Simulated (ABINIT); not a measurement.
## Run report: Sb, phonon calculation (part 2 of 2)

Sb (P6₃/mmc, 2 atoms in the cell); Kohn-Sham DFT of a periodic cell, LDA, HGH LDA, no spin polarisation (ABINIT 10.8.3); cutoff 380.96 eV, 8×8×4 k-mesh, fermi-dirac of 0.05 eV. The structure derives from a Materials Project entry.

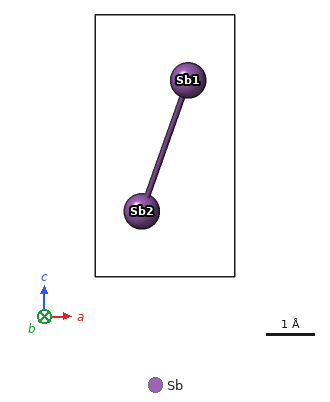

Figure 1. The structure as given in the input (ball-and-stick view of the cell of the calculation, along the b axis; atoms are numbered from 1 in the order of the input).

## What the program printed, continued
```
 Exchange-correlation functional for the present dataset will be:
  LDA: Perdew-Wang 92 LSD fit to Ceperley-Alder data - ixc=7
  J.P.Perdew and Y.Wang, PRB 45, 13244 (1992)

 Real(R)+Recip(G) space primitive vectors, cartesian coordinates (Bohr,Bohr^-1):
 R(1)=  6.3391475  0.0000000  0.0000000  G(1)=  0.1577499  0.0910770  0.0000000
 R(2)= -3.1695738  5.4898628  0.0000000  G(2)=  0.0000000  0.1821539  0.0000000
 R(3)=  0.0000000  0.0000000 10.3371055  G(3)=  0.0000000  0.0000000  0.0967389
 Unit cell volume ucvol=  3.5974213E+02 bohr^3
 Angles (23,13,12)=  9.00000000E+01  9.00000000E+01  1.20000000E+02 degrees
 setup1 : take into account q-point for computing boxcut.

 getcut: wavevector=  0.0000  0.0000  0.0000  ngfft=  24  24  36
         ecut(hartree)=     14.000   => boxcut(ratio)=   2.06764
--------------------------------------------------------------------------------

 ==>  initialize data related to q vector <==

 The list of irreducible perturbations for this q vector is:
    1)    idir= 1    ipert=   1
    2)    idir= 3    ipert=   1

================================================================================

 The perturbation idir=   2  ipert=   1 is
 symmetric of a previously calculated perturbation.
 So, its SCF calculation is not needed.

 The perturbation idir=   1  ipert=   2 is
 symmetric of a previously calculated perturbation.
 So, its SCF calculation is not needed.

 The perturbation idir=   2  ipert=   2 is
 symmetric of a previously calculated perturbation.
 So, its SCF calculation is not needed.

 The perturbation idir=   3  ipert=   2 is
 symmetric of a previously calculated perturbation.
 So, its SCF calculation is not needed.

--------------------------------------------------------------------------------
 Perturbation wavevector (in red.coord.)   0.000000  0.000000  0.000000
 Perturbation : displacement of atom   1   along direction   1
 Found     2 symmetries that leave the perturbation invariant.
 symkpt : the number of k-points, thanks to the symmetries,
 is reduced to    68 .

--------------------------------------------------------------------------------

--------------------------------------------------------------------------------

 dfpt_looppert : total number of electrons, from k and k+q
  fully or partially occupied states are    1.000000E+01 and    1.000000E+01.
 Initialisation of the first-order wave-functions :
  ireadwf=   0

--- !BeginCycle
iteration_state: {dtset: 2, }
solver: {iscf: 7, nstep: 80, nline: 4, wfoptalg: 0, }
tolerances: {tolvrs: 1.00E-09, }
...

     iter   2DEtotal(Ha)        deltaE(Ha) residm    vres2
-ETOT  1   1.3563216003176     -7.016E+01 2.850E-01 1.828E+03
 ETOT  2 -0.19413746144530     -1.550E+00 4.823E-03 1.314E+01
 ETOT  3 -0.20255829862372     -8.421E-03 5.987E-04 9.798E-02
 ETOT  4 -0.20262012148131     -6.182E-05 2.391E-05 9.045E-04
 ETOT  5 -0.20262069409656     -5.726E-07 5.988E-06 3.204E-06
 ETOT  6 -0.20262069621239     -2.116E-09 7.595E-07 1.986E-08
 ETOT  7 -0.20262069622438     -1.198E-11 2.255E-07 1.314E-09
 ETOT  8 -0.20262069622486     -4.832E-13 2.988E-08 3.062E-10

 At SCF step    8       vres2   =  3.06E-10 < tolvrs=  1.00E-09 =>converged.
================================================================================

 ----iterations are completed or convergence reached----

 Mean square residual over all n,k,spin=   56.012E-12; max=  29.878E-09

 2DEtotal=   -0.2026206962E+00 Ha. Also 2DEtotal=   -0.551359002640E+01 eV
    (2DErelax=   -7.1720163448E+01 Ha. 2DEnonrelax=    7.1517542751E+01 Ha)
    (  non-var. 2DEtotal :   -2.0262055517E-01 Ha)

--------------------------------------------------------------------------------
 Perturbation wavevector (in red.coord.)   0.000000  0.000000  0.000000
 Perturbation : displacement of atom   1   along direction   3
 Found     6 symmetries that leave the perturbation invariant.
 symkpt : the number of k-points, thanks to the symmetries,
 is reduced to    30 .

--------------------------------------------------------------------------------

--------------------------------------------------------------------------------

 dfpt_looppert : total number of electrons, from k and k+q
  fully or partially occupied states are    1.000000E+01 and    1.000000E+01.
 Initialisation of the first-order wave-functions :
  ireadwf=   0

--- !BeginCycle
iteration_state: {dtset: 2, }
solver: {iscf: 7, nstep: 80, nline: 4, wfoptalg: 0, }
tolerances: {tolvrs: 1.00E-09, }
...

     iter   2DEtotal(Ha)        deltaE(Ha) residm    vres2
-ETOT  1   563.75326267506      2.932E+02 3.725E+00 1.357E+06
 ETOT  2 -0.29384837131114     -5.640E+02 1.157E+00 4.982E+03
 ETOT  3  -3.3795593871436     -3.086E+00 9.716E-02 4.762E+02
 ETOT  4  -3.5624059492696     -1.828E-01 3.803E-02 4.157E-01
 ETOT  5  -3.5626257589472     -2.198E-04 3.573E-03 3.044E-03
 ETOT  6  -3.5626277549889     -1.996E-06 8.645E-04 5.310E-06
 ETOT  7  -3.5626277580206     -3.032E-09 8.617E-05 5.729E-08
 ETOT  8  -3.5626277580464     -2.581E-11 2.287E-05 7.633E-10

 At SCF step    8       vres2   =  7.63E-10 < tolvrs=  1.00E-09 =>converged.
================================================================================

 ----iterations are completed or convergence reached----

 Mean square residual over all n,k,spin=   69.328E-09; max=  22.867E-06

 2DEtotal=   -0.3562627758E+01 Ha. Also 2DEtotal=   -0.969440399749E+02 eV
    (2DErelax=   -2.7415325085E+02 Ha. 2DEnonrelax=    2.7059062309E+02 Ha)
    (  non-var. 2DEtotal :   -3.5626293274E+00 Ha)

================================================================================

 ---- first-order wavefunction calculations are completed ----

 ==> Compute Derivative Database <==

  Dynamical matrix, in cartesian coordinates,
   if specified in the inputs, asr has been imposed
     j1       j2             matrix element
  dir pert dir pert     real part    imaginary part

   1    1   1    1        -0.0050550592        -0.0000000000
   1    1   1    2         0.0050550592         0.0000000000

   2    1   2    1        -0.0050550592        -0.0000000000
   2    1   2    2         0.0050550592         0.0000000000

   3    1   3    1        -0.0333477330        -0.0000000000
   3    1   3    2         0.0333477330         0.0000000000

   1    2   1    1         0.0050550592        -0.0000000000
   1    2   1    2        -0.0050550592         0.0000000000

   2    2   2    1         0.0050550592        -0.0000000000
   2    2   2    2        -0.0050550592         0.0000000000

   3    2   3    1         0.0333477330        -0.0000000000
   3    2   3    2        -0.0333477330         0.0000000000

  Phonon wavevector (reduced coordinates) :  0.00000  0.00000  0.00000
 Phonon energies in Hartree :
  -5.481864E-04 -2.134314E-04 -2.134314E-04  0.000000E+00  0.000000E+00
   0.000000E+00
 Phonon frequencies in cm-1    :
  -1.203130E+02 -4.684277E+01 -4.684277E+01  0.000000E+00  0.000000E+00
   0.000000E+00

== END DATASET(S) ==============================================================
================================================================================

 -outvars: echo values of variables after computation  --------
            acell      1.0000000000E+00  1.0000000000E+00  1.0000000000E+00 Bohr
           etotal1    -1.1204776507E+01
           etotal2    -3.5626277580E+00
            fcart1    -5.3095570088E-30 -4.8358810004E-41 -0.0000000000E+00
                       5.3095570088E-30  4.8357408705E-41 -0.0000000000E+00
            fcart2     0.0000000000E+00  0.0000000000E+00  0.0000000000E+00
                       0.0000000000E+00  0.0000000000E+00  0.0000000000E+00
            rprim      6.3391475473E+00  0.0000000000E+00  0.0000000000E+00
                      -3.1695737737E+00  5.4898628143E+00  0.0000000000E+00
                       0.0000000000E+00  0.0000000000E+00  1.0337105486E+01
           strten1     1.0898172919E-04  1.0898172919E-04  5.4492394960E-05
                       0.0000000000E+00  0.0000000000E+00  4.6800497452E-14
           strten2     0.0000000000E+00  0.0000000000E+00  0.0000000000E+00
                       0.0000000000E+00  0.0000000000E+00  0.0000000000E+00
           xangst      1.6772662081E+00  9.6837009678E-01  4.1026204847E+00
                      -1.7639225548E-11  1.9367401936E+00  1.3675401616E+00
             xred      6.6666666667E-01  3.3333333333E-01  7.5000000000E-01
                       3.3333333333E-01  6.6666666667E-01  2.5000000000E-01
 Calculation completed.
```

## File anaddb.abo
```
.Version 10.8.3 of ANADDB
================================================================================

 -outvars_anaddb: echo values of input variables ----------------------

 Miscellaneous information :
       eivec         1
         asr         2
      chneut         0
 First list of wavevector (reduced coord.) :
       nph1l         1
       qph1l
                     0.00000000E+00  0.00000000E+00  0.00000000E+00    1.000E+00

================================================================================

 read the DDB information and perform some checks

  ==== Info on the Cryst% object ====
 Real(R)+Recip(G) space primitive vectors, cartesian coordinates (Bohr,Bohr^-1):
 R(1)=  6.3391475  0.0000000  0.0000000  G(1)=  0.1577499  0.0910770  0.0000000
 R(2)= -3.1695738  5.4898628  0.0000000  G(2)=  0.0000000  0.1821539  0.0000000
 R(3)=  0.0000000  0.0000000 10.3371055  G(3)=  0.0000000  0.0000000  0.0967389
 Unit cell volume ucvol=  3.5974213E+02 bohr^3
 Angles (23,13,12)=  9.00000000E+01  9.00000000E+01  1.20000000E+02 degrees
 Time-reversal symmetry is present
 Reduced atomic positions [iatom, xred, symbol]:
    1)    0.6666667  0.3333333  0.7500000  Sb
    2)    0.3333333  0.6666667  0.2500000  Sb

 DDB file with 3 blocks has been read.

================================================================================

 Treat the first list of vectors

  Phonon wavevector (reduced coordinates) :  0.00000  0.00000  0.00000
 Phonon energies in Hartree :
  -5.481864E-04 -2.134314E-04 -2.134314E-04  0.000000E+00  0.000000E+00
   0.000000E+00
 Phonon frequencies in cm-1    :
  -1.203130E+02 -4.684277E+01 -4.684277E+01  0.000000E+00  0.000000E+00
   0.000000E+00

 Eigendisplacements
 (will be given, for each mode : in cartesian coordinates
   for each atom the real part of the displacement vector,
   then the imaginary part of the displacement vector - absolute values smaller than 1.0d-7 are set to zero)
  Mode number    1   Energy   -5.481864E-04
 Attention : low frequency mode.
   (Could be unstable or acoustic mode)
   1  0.00000000E+00  0.00000000E+00  1.50094617E-03
      0.00000000E+00  0.00000000E+00  0.00000000E+00
   2  0.00000000E+00  0.00000000E+00 -1.50094617E-03
      0.00000000E+00  0.00000000E+00  0.00000000E+00
  Mode number    2   Energy   -2.134314E-04
 Attention : low frequency mode.
   (Could be unstable or acoustic mode)
   1  1.13611012E-04  1.49664021E-03  0.00000000E+00
      0.00000000E+00  0.00000000E+00  0.00000000E+00
   2 -1.13611012E-04 -1.49664021E-03  0.00000000E+00
      0.00000000E+00  0.00000000E+00  0.00000000E+00
  Mode number    3   Energy   -2.134314E-04
 Attention : low frequency mode.
   (Could be unstable or acoustic mode)
   1  1.49664021E-03 -1.13611012E-04  0.00000000E+00
      0.00000000E+00  0.00000000E+00  0.00000000E+00
   2 -1.49664021E-03  1.13611012E-04  0.00000000E+00
      0.00000000E+00  0.00000000E+00  0.00000000E+00
  Mode number    4   Energy    0.000000E+00
 Attention : low frequency mode.
   (Could be unstable or acoustic mode)
   1  0.00000000E+00  0.00000000E+00  1.50094617E-03
      0.00000000E+00  0.00000000E+00  0.00000000E+00
   2  0.00000000E+00  0.00000000E+00  1.50094617E-03
      0.00000000E+00  0.00000000E+00  0.00000000E+00
  Mode number    5   Energy    0.000000E+00
 Attention : low frequency mode.
   (Could be unstable or acoustic mode)
   1  0.00000000E+00  1.50094617E-03  0.00000000E+00
      0.00000000E+00  0.00000000E+00  0.00000000E+00
   2  0.00000000E+00  1.50094617E-03  0.00000000E+00
      0.00000000E+00  0.00000000E+00  0.00000000E+00
  Mode number    6   Energy    0.000000E+00
 Attention : low frequency mode.
   (Could be unstable or acoustic mode)
   1  1.50094617E-03  0.00000000E+00  0.00000000E+00
      0.00000000E+00  0.00000000E+00  0.00000000E+00
   2  1.50094617E-03  0.00000000E+00  0.00000000E+00
      0.00000000E+00  0.00000000E+00  0.00000000E+00

 Analysis of degeneracies and characters (maximum tolerance=1.00E-06 a.u.)
 For each vibration mode, or group of modes if degenerate,
 the characters are given for each symmetry operation (see the list in the log file).
 Symmetry characters of vibration mode #   1
  1.0  1.0 -1.0 -1.0 -1.0 -1.0  1.0  1.0  1.0  1.0 -1.0 -1.0 -1.0 -1.0  1.0  1.0
  1.0  1.0 -1.0 -1.0 -1.0 -1.0  1.0  1.0
 Symmetry characters of vibration mode #   2
        degenerate with vibration mode #   3
  2.0  2.0 -0.0 -0.0 -1.0 -1.0  0.0  0.0 -1.0 -1.0  0.0  0.0  2.0  2.0 -0.0 -0.0
 -1.0 -1.0  0.0  0.0 -1.0 -1.0  0.0  0.0
 Symmetry characters of vibration mode #   4
       degenerate with vibration modes #   5 to    6
  3.0 -3.0  1.0 -1.0  2.0 -2.0  1.0 -1.0 -0.0  0.0  1.0 -1.0 -1.0  1.0  1.0 -1.0
  0.0  0.0  1.0 -1.0  2.0 -2.0  1.0 -1.0

================================================================================

 anaddb : the run completed successfully.
```

This output came from the following input.

## Input
```
# Datasets
ndtset 2

# Pseudopotentials
pp_dirpath "./"
pseudos "Sb.hgh"

# Structure
acell 3*1.0
rprim
     6.3391475473     0.0000000000     0.0000000000
    -3.1695737737     5.4898628143     0.0000000000
     0.0000000000     0.0000000000    10.3371054862
ntypat 1
znucl 51
natom 2
typat 1 1
xred
            2/3            1/3            3/4
            1/3            2/3            1/4

# Plane-wave basis
ecut 14.0

# k points
ngkpt 8 8 4
nshiftk 1
shiftk 0.0 0.0 0.5

# Exchange and correlation
ixc 7

# Bands and occupations
nband 13
occopt 3
tsmear 0.05 eV

# SCF cycle
nstep 80

# Output
prteig 0
prtebands 0
prtwf 0
prtden 0
prtpot 0

# Dataset 1: ground state
kptopt1 1
tolvrs1 1.0e-15
prtwf1 1
tolwfr1 1.0e-14
nbdbuf1 4
nline1 6

# Dataset 2: response at q = 0 to atomic displacements
rfphon2 1
rfatpol2 1 2
rfdir2 1 1 1
getwfk2 1
kptopt2 2
nqpt2 1
qpt2 0.0 0.0 0.0
tolvrs2 1.0e-9
```

## File mrgddb.in
```
merged_DDB
Sb
2
runo_DS1_DDB
runo_DS2_DDB
```

## File anaddb.abi
```
ddb_filepath "merged_DDB"
output_file "anaddb.abo"
outdata_prefix "ana"
asr 2
chneut 0
dipdip 0
dieflag 0
enunit 0
eivec 1
nph1l 1
qph1l 0.0 0.0 0.0 1.0
```

Run as:
```bash
abinit run.abi > log 2>&1
mrgddb < mrgddb.in > mrgddb.log 2>&1
anaddb anaddb.abi > anaddb.log 2>&1
```

## Key numbers

| quantity | value |
| --- | --- |
| outcome | converged |
| space group (tolerance 0.01 Å) | P6₃/mmc (194) |
| electrons treated | 10 |
| free energy | −304.8975 eV |
| Fermi energy of the self-consistent step | 3.121 eV |
| pressure | −2.67 GPa |
| largest force (length of the vector) | under 0.001 eV/Å |
| hardware | 1 thread of Arm Neoverse V2, 24 GiB of memory available, shared host |

## Notes

Points of doubt noted for this run: k mesh coarse for metal response.
